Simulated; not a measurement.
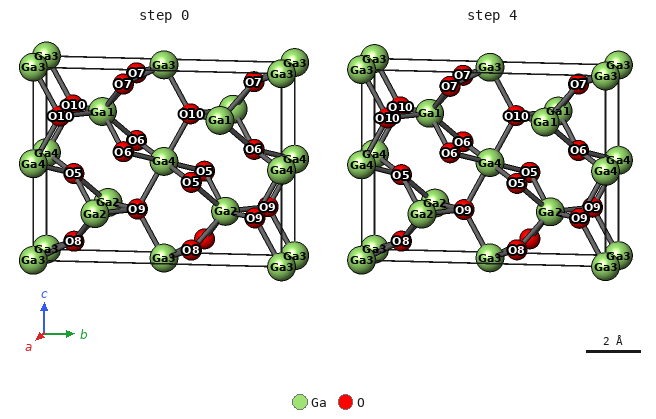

The structure of crystalline Ga2O3 (set up in Cmcm) (coarse preliminary run) before (left) and after (right) a relaxation, at one scale.

Style: ball-and-stick. Shown: the conventional cell (2 times the calculation's cell), slightly off an axis. Lengths and directions refer to the drawn axes.

All numbers below come from an electronic-structure code, DFT r2SCAN, scalar-relativistic, plane waves, PAW.

Input file:
```yaml
crystal:
  lattice:
    - [1.410195, -4.697196, 0.0]
    - [1.410195, 4.697196, 0.0]
    - [0.0, 0.0, 7.284028]
  atoms:
    - { symbol: Ga, position: [0.248024, 0.751976, 0.75] }
    - { symbol: Ga, position: [0.751976, 0.248024, 0.25] }
    - { symbol: Ga, position: [0.0, 0.0, 0.0] }
    - { symbol: Ga, position: [0.0, 0.0, 0.5] }
    - { symbol: O, position: [0.363125, 0.636875, 0.425233] }
    - { symbol: O, position: [0.636875, 0.363125, 0.574767] }
    - { symbol: O, position: [0.636875, 0.363125, 0.925233] }
    - { symbol: O, position: [0.363125, 0.636875, 0.074767] }
    - { symbol: O, position: [0.107034, 0.892966, 0.25] }
    - { symbol: O, position: [0.892966, 0.107034, 0.75] }
basis:
  ecutwfc: 500
kpoints:
  mp_grid: { grid: [8, 8, 4] }
hamiltonian:
  xc: r2scan
scf:
  occupations: { method: gaussian, width: 0.1 }
output:
  forces: true
  stress: true
  eigenvalues: true
relax:
  adjacent_minimum: "off"
  f_tol: 0.05
  max_steps: 80
  cell: { stress_tol: 0.5 }
```

Run as
```bash
dft run input.yaml --threads 2 --pin off --max-ram 5120MiB --backend cpu --events-out ev --progress --plain --runs-dir out
```

Q: What changed between the two?

A: The energy falls by 14.0 meV per atom in 3 accepted moves (4 points after the start). Largest force component: 0.22 eV/Å at the start, 0.036 eV/Å at the end. The pressure goes from −9.84 to 0.14 GPa. The SCF was repeated once at an unchanged geometry on a basis and grid sized afresh for the cell, which shifted the energy by 0.4 meV per atom at most. The largest moves relative to the cell, 0.007 Å, are those of O5, O6, O7, O8, O9 and O10. O10 goes along −b. Largest moves by element: O 0.007 Å, Ga 0.004 Å. The volume changes by −4.6 %, with a 2.820 → 2.775 Å (−1.6 %), b 9.394 → 9.236 Å (−1.7 %), c 7.284 → 7.187 Å (−1.3 %). Some distances before and after: Ga1–O6 2.170 → 2.130 Å, Ga3–O10 2.080 → 2.047 Å, Ga3–O7 1.985 → 1.955 Å, Ga1–O10 1.960 → 1.936 Å. The space group stays Cmcm (No. 63). Cost: 2.9 min on 2 threads of Intel(R) Xeon(R) Processor @ 2.50GHz (Skylake/Cascade Lake), on a shared host, peak memory 0.91 GiB.
